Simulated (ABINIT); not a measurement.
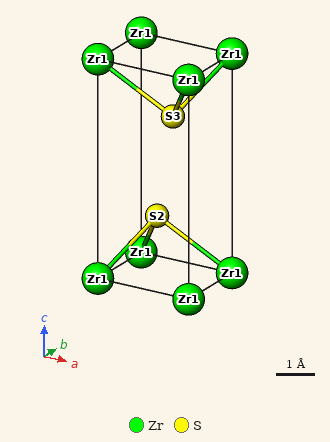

Fig. 1: The input geometry (ball-and-stick view of the cell of the calculation, seen slightly off an axis; atoms are numbered from 1 in the order of the input). An atom can appear more than once, as a periodic image. Near neighbours in the periodic cell (some may lie outside the picture): Zr has 6 S at 2.57 Å; S has 3 Zr at 2.57 Å.

**ZrS2: projected density-of-states run (part 1 of 2)**

The run: projected density-of-states run of ZrS2 (3 atoms in the cell). Method and program: Kohn-Sham DFT of a periodic cell, PBEsol, DFT+U, JTH PAW PBE v2.0, no spin polarisation (ABINIT 10.8.3).

The structure derives from a Materials Project entry.

What the program printed
```
.Version 10.8.3 of ABINIT
 DATASET    1 : space group P-3 m 1 (#164); Bravais hP (primitive hexag.)
================================================================================
 Values of the parameters that define the memory need for DATASET  1.
     intxc =       0    ionmov =       0      iscf =      17    lmnmax =      18
     lnmax =       6     mgfft =      48  mpssoang =       3    mqgrid =    3251
     natom =       3  nloc_mem =       2    nspden =       1   nspinor =       1
    nsppol =       1      nsym =      12    n1xccc =       1    ntypat =       2
    occopt =       3   xclevel =       2
       mpw =        2071          nfft =       43200          nkpt =          40
 PAW method is used; the additional fine FFT grid is defined by:
   mgfftf=        72    nfftf =    115200
================================================================================
================================================================================

 DATASET    2 : space group P-3 m 1 (#164); Bravais hP (primitive hexag.)
================================================================================
 Values of the parameters that define the memory need for DATASET  2.
     intxc =       0    ionmov =       0      iscf =      -3    lmnmax =      18
     lnmax =       6     mgfft =      48  mpssoang =       3    mqgrid =    3251
     natom =       3  nloc_mem =       2    nspden =       1   nspinor =       1
    nsppol =       1      nsym =      12    n1xccc =       1    ntypat =       2
    occopt =       3   xclevel =       2
       mpw =        2073          nfft =       43200          nkpt =          94
 PAW method is used; the additional fine FFT grid is defined by:
   mgfftf=        72    nfftf =    115200
================================================================================
================================================================================

--------------------------------------------------------------------------------
------------- Echo of variables that govern the present computation ------------
--------------------------------------------------------------------------------
 -outvars: echo values of preprocessed input variables --------
            acell      1.0000000000E+00  1.0000000000E+00  1.0000000000E+00 Bohr
              amu      9.12240000E+01  3.20660000E+01
        dosdeltae1     0.00000000E+00 Hartree
        dosdeltae2     7.34986444E-04 Hartree
             ecut      2.00000000E+01 Hartree
           getden1          0
           getden2          1
           iatsph2       1    2    3
             iscf1         17
             iscf2         -3
                       outvar_i_n : Printing only first  50 k-points.
              ixc     -116133
           jdtset        1    2
                       outvar_i_n : Printing only first  50 k-points.
         kptrlatt1       8    0    0      0    8    0      0    0    5
         kptrlatt2      11    0    0      0   11    0      0    0    7
          kptrlen1     5.58056163E+01
          kptrlen2     7.67327224E+01
            lpawu           2      -1
            natom           3
           natsph2       3
            nband1         16
            nband2         20
           nbdbuf1          0
           nbdbuf2          4
           ndtset           2
            ngfft          30      30      48
          ngfftdg          40      40      72
             nkpt1         40
             nkpt2         94
            nstep         100
             nsym          12
           ntypat           2
                       prtocc : prtvol=0, do not print more k-points.
           occopt           3
        pawecutdg      4.00000000E+01 Hartree
         pawxcdev           0
           prtdos1          0
           prtdos2          3
        prtebands           0
           prteig           0
            prtwf           0
            rprim      6.9757020403E+00  0.0000000000E+00  0.0000000000E+00
                      -3.4878510202E+00  6.0411351761E+00  0.0000000000E+00
                       0.0000000000E+00  0.0000000000E+00  1.1415981047E+01
          spgroup         164
           tolvrs1     1.00000000E-09
           tolvrs2     0.00000000E+00
           tolwfr1     0.00000000E+00
           tolwfr2     1.00000000E-10
           tsmear      1.83746611E-03 Hartree
            typat      1  2  2
            upawu      2.20495933E-01  0.00000000E+00 Hartree
          usepawu           1
           useylm           1
                       outvars : Printing only first  50 k-points.
           xangst      0.0000000000E+00  0.0000000000E+00  0.0000000000E+00
                      -1.7639701785E-11  2.1312207073E+00  1.4372324492E+00
                       1.8456912736E+00  1.0656103537E+00  4.6038445567E+00
            xcart      0.0000000000E+00  0.0000000000E+00  0.0000000000E+00
                      -3.3334205316E-11  4.0274234507E+00  2.7159757083E+00
                       3.4878510201E+00  2.0137117254E+00  8.7000053384E+00
             xred      0.0000000000E+00  0.0000000000E+00  0.0000000000E+00
                       3.3333333333E-01  6.6666666667E-01  2.3790997000E-01
                       6.6666666667E-01  3.3333333333E-01  7.6209003000E-01
            znucl       40.00000   16.00000

================================================================================

 chkinp: Checking input parameters for consistency, jdtset=   1.

 chkinp: Checking input parameters for consistency, jdtset=   2.

================================================================================
== DATASET  1 ==================================================================

--- !DatasetInfo
iteration_state: {dtset: 1, }
dimensions: {natom: 3, nkpt: 40, mband: 16, nsppol: 1, nspinor: 1, nspden: 1, mpw: 2071, }
cutoff_energies: {ecut:  20.0, pawecutdg:  40.0, }
electrons: {nelect:   2.40000000E+01, charge:   0.00000000E+00, occopt:   3.00000000E+00, tsmear:   1.83746611E-03, }
meta: {optdriver: 0, ionmov: 0, optcell: 0, iscf: 17, paral_kgb: 0, }
...

 Real(R)+Recip(G) space primitive vectors, cartesian coordinates (Bohr,Bohr^-1):
 R(1)=  6.9757020  0.0000000  0.0000000  G(1)=  0.1433547  0.0827659  0.0000000
 R(2)= -3.4878510  6.0411352  0.0000000  G(2)=  0.0000000  0.1655318  0.0000000
 R(3)=  0.0000000  0.0000000 11.4159810  G(3)=  0.0000000  0.0000000  0.0875965
 Unit cell volume ucvol=  4.8108267E+02 bohr^3
 Angles (23,13,12)=  9.00000000E+01  9.00000000E+01  1.20000000E+02 degrees

 Coarse grid specifications (used for wave-functions):

 getcut: wavevector=  0.0000  0.0000  0.0000  ngfft=  30  30  48
         ecut(hartree)=     20.000   => boxcut(ratio)=   2.08856

 Fine grid specifications (used for densities):

 getcut: wavevector=  0.0000  0.0000  0.0000  ngfft=  40  40  72
         ecut(hartree)=     40.000   => boxcut(ratio)=   2.01408

--- Pseudopotential description ------------------------------------------------
- pspini: atom type   1  psp file is ./Zr.GGA_PBE-JTH.xml
 Pseudopotential format is: paw10
 basis_size (lnmax)=  6 (lmn_size= 18), orbitals=   0   0   1   1   2   2
 Spheres core radius: rc_sph= 2.22030268
 Shapefunction is BESSEL type: shapef(r,l)=aa(1,l)*jl(q(1,l)*r)+aa(2,l)*jl(q(2,l)*r)
 Radius for shape functions =  2.22030268
 Compensation charge density is not taken into account in XC energy/potential

- pspini: atom type   2  psp file is ./S.GGA_PBE-JTH.xml
 Pseudopotential format is: paw10
 basis_size (lnmax)=  4 (lmn_size=  8), orbitals=   0   0   1   1
 Spheres core radius: rc_sph= 1.90380259
 Shapefunction is SIN type: shapef(r)=[sin(pi*r/rshp)/(pi*r/rshp)]**2
 Radius for shape functions =  1.40128485
 Compensation charge density is not taken into account in XC energy/potential

   5.29657662E+02                                ecore*ucvol(ha*bohr**3)
--------------------------------------------------------------------------------

 ******************************************
 DFT+U Method used: FLL
 ******************************************

================================================================================

--- !BeginCycle
iteration_state: {dtset: 1, }
solver: {iscf: 17, nstep: 100, nline: 4, wfoptalg: 10, }
tolerances: {tolvrs: 1.00E-09, }
...

     iter   Etot(hartree)      deltaE(h)  residm     nres2
 ETOT  1  -68.187941401094    -6.819E+01 2.633E-01 1.567E+01
 ETOT  2  -68.193176155891    -5.235E-03 2.026E-02 2.030E+00
 ETOT  3  -68.191841709755     1.334E-03 2.434E-03 4.416E-01
 ETOT  4  -68.191901041036    -5.933E-05 2.479E-03 5.669E-03
 ETOT  5  -68.191895036105     6.005E-06 8.256E-04 4.084E-04
 ETOT  6  -68.191895945528    -9.094E-07 1.549E-03 7.342E-05
 ETOT  7  -68.191896048351    -1.028E-07 5.267E-04 9.159E-06
 ETOT  8  -68.191896187700    -1.393E-07 9.713E-04 2.217E-06
 ETOT  9  -68.191896206262    -1.856E-08 2.445E-04 3.492E-07
 ETOT 10  -68.191896214146    -7.883E-09 3.706E-04 1.941E-08
 ETOT 11  -68.191896214335    -1.900E-10 9.818E-05 3.936E-09
 ETOT 12  -68.191896214395    -5.963E-11 2.539E-04 2.873E-10

 At SCF step   12       nres2   =  2.87E-10 < tolvrs=  1.00E-09 =>converged.

 Cartesian components of stress tensor (hartree/bohr^3)
  sigma(1 1)= -2.75330593E-05  sigma(3 2)=  0.00000000E+00
  sigma(2 2)= -2.75330593E-05  sigma(3 1)=  0.00000000E+00
  sigma(3 3)= -3.85735742E-05  sigma(2 1)=  1.87129083E-14

--- !ResultsGS
iteration_state: {dtset: 1, }
comment   : Summary of ground state results
lattice_vectors:
- [  6.9757020,   0.0000000,   0.0000000, ]
- [ -3.4878510,   6.0411352,   0.0000000, ]
- [  0.0000000,   0.0000000,  11.4159810, ]
lattice_lengths: [   6.97570,    6.97570,   11.41598, ]
lattice_angles: [ 90.000,  90.000, 120.000, ] # degrees, (23, 13, 12)
lattice_volume:   4.8108267E+02
convergence: {deltae: -5.963E-11, res2:  2.873E-10, residm:  2.539E-04, diffor: null, }
etotal    :  -6.81918962E+01
entropy   :   0.00000000E+00
fermie    :   2.21432722E-01
cartesian_stress_tensor: # hartree/bohr^3
- [ -2.75330593E-05,   1.87129083E-14,   0.00000000E+00, ]
- [  1.87129083E-14,  -2.75330593E-05,   0.00000000E+00, ]
- [  0.00000000E+00,   0.00000000E+00,  -3.85735742E-05, ]
pressure_GPa:   9.1832E-01
xred      :
- [  0.0000E+00,   0.0000E+00,   0.0000E+00, Zr]
- [  3.3333E-01,   6.6667E-01,   2.3791E-01,  S]
- [  6.6667E-01,   3.3333E-01,   7.6209E-01,  S]
cartesian_forces: # hartree/bohr
- [ -5.14671299E-29,  -2.97145613E-29,  -0.00000000E+00, ]
- [  2.57335650E-29,   1.48572807E-29,   3.97902381E-03, ]
- [  2.57335650E-29,   1.48572807E-29,  -3.97902381E-03, ]
force_length_stats: {min:   5.94291226E-29, max:   3.97902381E-03, mean:   2.65268254E-03, }
...

 Integrated electronic density in atomic spheres:
 ------------------------------------------------
 Atom  Sphere_radius  Integrated_density
    1        2.22030          8.76962002
    2        1.90380          3.60210361
    3        1.90380          3.60210361

 ---------- DFT+U DATA ---------------------------------------------------

 ====== For Atom     1, occupations for correlated orbitals. lpawu =   2

 == Occupation matrix for correlated orbitals:

 Up component only...
     0.08308    0.00000    0.00000   -0.04501    0.00000
     0.00000    0.10646    0.00000    0.00000   -0.04501
     0.00000    0.00000    0.04622    0.00000    0.00000
    -0.04501    0.00000    0.00000    0.10646    0.00000
     0.00000   -0.04501    0.00000    0.00000    0.08308

================================================================================

 ----iterations are completed or convergence reached----

 Mean square residual over all n,k,spin=   10.604E-07; max=  25.388E-05
 reduced coordinates (array xred) for    3 atoms
       0.000000000000      0.000000000000      0.000000000000
       0.333333333333      0.666666666667      0.237909970000
       0.666666666667      0.333333333333      0.762090030000
 rms dE/dt=  2.1413E-02; max dE/dt=  4.5424E-02; dE/dt below (all hartree)
    1       0.000000000000      0.000000000000      0.000000000000
    2      -0.000000000000      0.000000000000     -0.045424460411
    3      -0.000000000000      0.000000000000      0.045424460411

 cartesian coordinates (angstrom) at end:
    1      0.00000000000000     0.00000000000000     0.00000000000000
    2     -0.00000000001764     2.13122070733856     1.43723244924514
    3      1.84569127362720     1.06561035366928     4.60384455667074
```

The command was `abinit run.abi > log 2>&1`.
